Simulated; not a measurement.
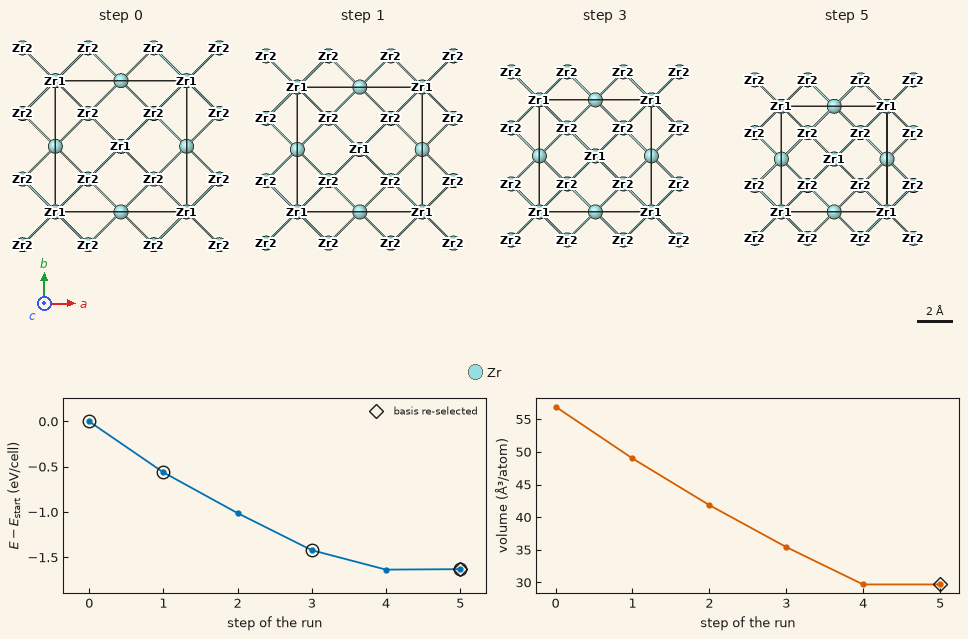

Frames of a relaxation of a crystal of Zr (a generated structure, set up in Fd-3m), marked on the history of the run. A ball-and-stick model of the conventional cell (4 times the calculation's cell), seen along the c axis. Lengths and directions refer to the drawn axes.

Case: Sn → Zr on all its sites, cell and atoms relaxed.

Method: DFT r2SCAN, scalar-relativistic, plane waves, PAW. (plane-wave cutoff 500 eV; k-point mesh 10 × 10 × 10; occupations gaussian; smearing width 0.1 eV; no spin polarisation; cell and atoms relaxed; force threshold 0.01 eV/Å; at most 60 steps)

What happens along the run?

The energy falls by 1.629 eV per cell of the calculation in 4 accepted moves (5 points after the start). All forces vanish by symmetry, so only the cell relaxes. The pressure goes from −5.89 to −0.04 GPa. At 1 point the geometry stayed and the basis and grid were re-selected for the new cell (energy shift of 5.0 meV per cell of the calculation at most each time). No atom moves by more than 0.005 Å relative to the cell. Cell: a = b = c 7.694 → 6.194 Å (−19.5 %). Volume −47.8 %. Near-neighbour distances that change, for instance: Zr1–Zr2 3.332 → 2.682 Å. The space group stays Fd-3m (No. 227). Energy changes below include the shifts from bases selected anew. From step 0 to 1: volume −13.9 %, energy −0.561 eV per cell of the calculation. From step 1 to 3: volume −27.7 %, energy −0.859 eV per cell of the calculation. From step 3 to 5: volume −16.2 %, energy −0.209 eV per cell of the calculation.

```
step  E − E(0), meV/atom  pressure, GPa  volume, Å³/atom                      note
   0                0.00          -5.89           56.934                          
   1             -280.68          -5.29           49.006                          
   2             -505.45          -5.01           41.851                          
   3             -709.99          -4.81           35.429                          
   4             -817.18          -0.01           29.700                          
   5             -814.66          -0.04           29.700  same geometry, new basis
```

Timing: the r2SCAN cell relaxation behind this (2 atoms in its input) took 51 s of wall time on one thread of virtual AMD Turin (Zen 5), with a peak memory of 0.75 GiB. Launch command: `dft run input.yaml --threads 1 --pin off --max-ram 2560MiB --backend cpu --events-out ev --progress --plain --runs-dir out`. The host was shared with other jobs. The program was a development build.
